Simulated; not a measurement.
Mn$_{3}$Si: several calculations on one system

Part 1: Relaxation

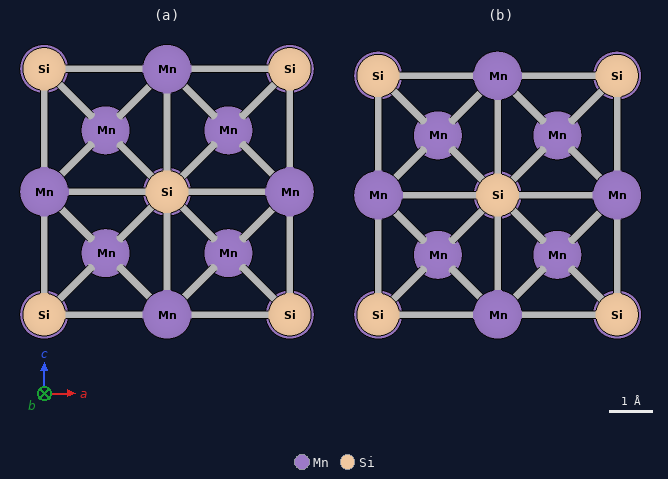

The structure of a crystal of Mn3Si (set up in Fm-3m) (coarse preliminary run) before (left) and after (right) a relaxation, at one scale.

A ball-and-stick model of the conventional cell (4 times the calculation's cell), seen along the b axis. Lengths and directions refer to the drawn axes.

Theory: DFT PBEsol, scalar-relativistic, plane waves, PAW. (plane-wave cutoff 420 eV; k-point mesh 6 × 6 × 6; occupations gaussian; smearing width 0.1 eV; collinear spin; cell and atoms relaxed; force threshold 0.05 eV/Å; at most 80 steps)

Question: Describe what moved and what it gained.

Answer: The energy falls by 50.8 meV per atom in 3 accepted moves (4 points after the start). All forces vanish by symmetry, so only the cell relaxes. Pressure: −16.00 GPa at the start and −0.08 GPa at the end. At 1 point the geometry stayed and the basis and grid were re-selected for the new cell (energy shift of 0.2 meV per atom at most each time). The atoms keep their places relative to the cell (all moves are under 0.005 Å). Cell: a = b = c 5.722 → 5.565 Å (−2.7 %). Volume −8.0 %. Among the contacts that change: Mn–Si 2.861 → 2.783 Å, Mn–Si 2.478 → 2.410 Å, Mn–Mn 2.478 → 2.410 Å. The space group stays Fm-3m (No. 225).

Part 2: A change

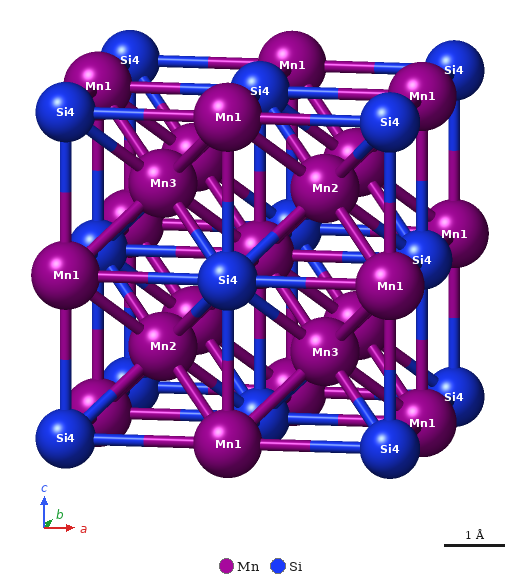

Reference structure: solid Mn$_{3}$Si (set up in Fm-3m). A ball-and-stick model of the conventional cell (4 times the calculation's cell), seen slightly off an axis. Lengths and directions refer to the drawn axes.

Theory: DFT PBEsol, scalar-relativistic, plane waves, PAW. Set-up: plane-wave cutoff 420 eV; k-point mesh 14 × 14 × 14; occupations gaussian; smearing width 0.1 eV; collinear spin.

Now this is done to it. The crystal is put under a hydrostatic pressure of 90 GPa. Cell and atoms are relaxed at that pressure.

Predict the response.

It costs 488 meV per atom. Pressure: 0.0 GPa before, 90.0 GPa after. The absolute magnetisation per cell goes from 3.53 to 1.23 μB (net moment 1.08 and 1.22 μB). The drawn cell changes as follows: a = b = c 5.565 → 5.160 Å (−7.3 %); the volume changes by −20.3 %. The atoms keep their places relative to the cell (all moves are under 0.005 Å). Near-neighbour distances before and after: Mn–Si 2.782 → 2.580 Å, Mn–Mn 2.410 → 2.234 Å, Mn–Si 2.410 → 2.234 Å. The space group stays Fm-3m (No. 225).

The changed structure in the same view:

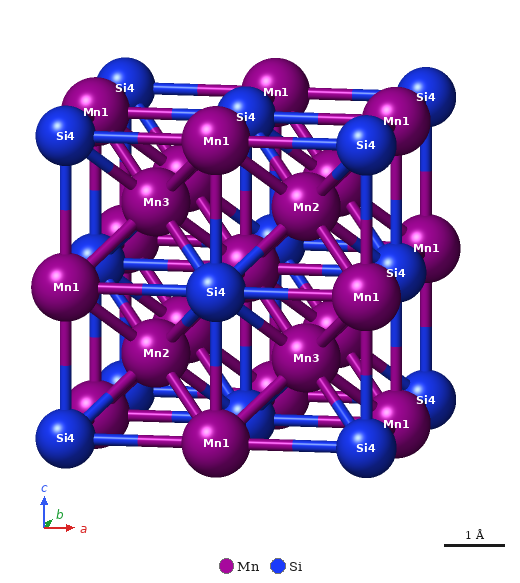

Part 3: Series

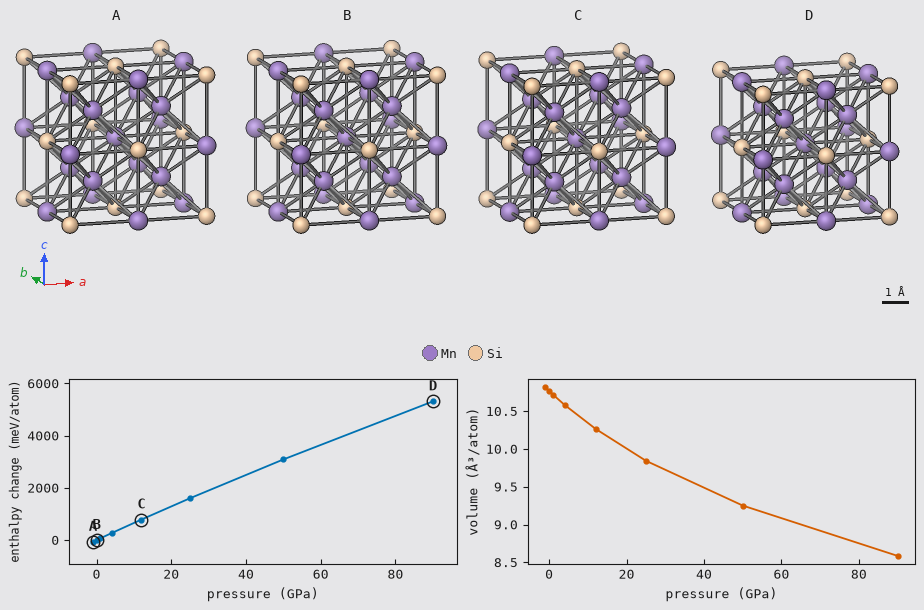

Members of a series of calculations on a crystal of Mn3Si (set up in Fm-3m), marked on the first curve. The picture is a ball-and-stick view of the conventional cell (4 times the calculation's cell), seen slightly off an axis. Lengths and directions refer to the drawn axes.

All numbers below come from DFT PBEsol, scalar-relativistic, plane waves, PAW. Set-up: plane-wave cutoff 420 eV; k-point mesh 14 × 14 × 14; occupations gaussian; smearing width 0.1 eV; collinear spin.

### Describe the series.

The structure is relaxed at several pressures. A (pressure −1.0 GPa): enthalpy change −67.4 meV/atom, volume 10.81 Å³ per atom. B (pressure 0.0 GPa): enthalpy change 0.0 meV/atom, volume 10.77 Å³ per atom. C (pressure 12.0 GPa): enthalpy change 787 meV/atom, volume 10.27 Å³ per atom. D (pressure 90.0 GPa): enthalpy change 5311 meV/atom, volume 8.59 Å³ per atom. The rest compares A with D. Cell: a = b = c 5.572 → 5.160 Å (−7.4 %). Volume −20.6 %. Near-neighbour distances before and after: Mn–Si 2.786 → 2.580 Å, Mn–Mn 2.413 → 2.234 Å, Mn–Si 2.413 → 2.234 Å.

Run times: 9 of the runs behind this (inputs of 4 atoms) took 18 to 88 s of wall time each (median 74 s), on one thread of Arm Neoverse V2. Launch command: `dft run input.yaml --threads 1 --pin off --max-ram 2560MiB --backend cpu --events-out ev --progress --plain --runs-dir out`. The hosts were shared, and the program was a development build.
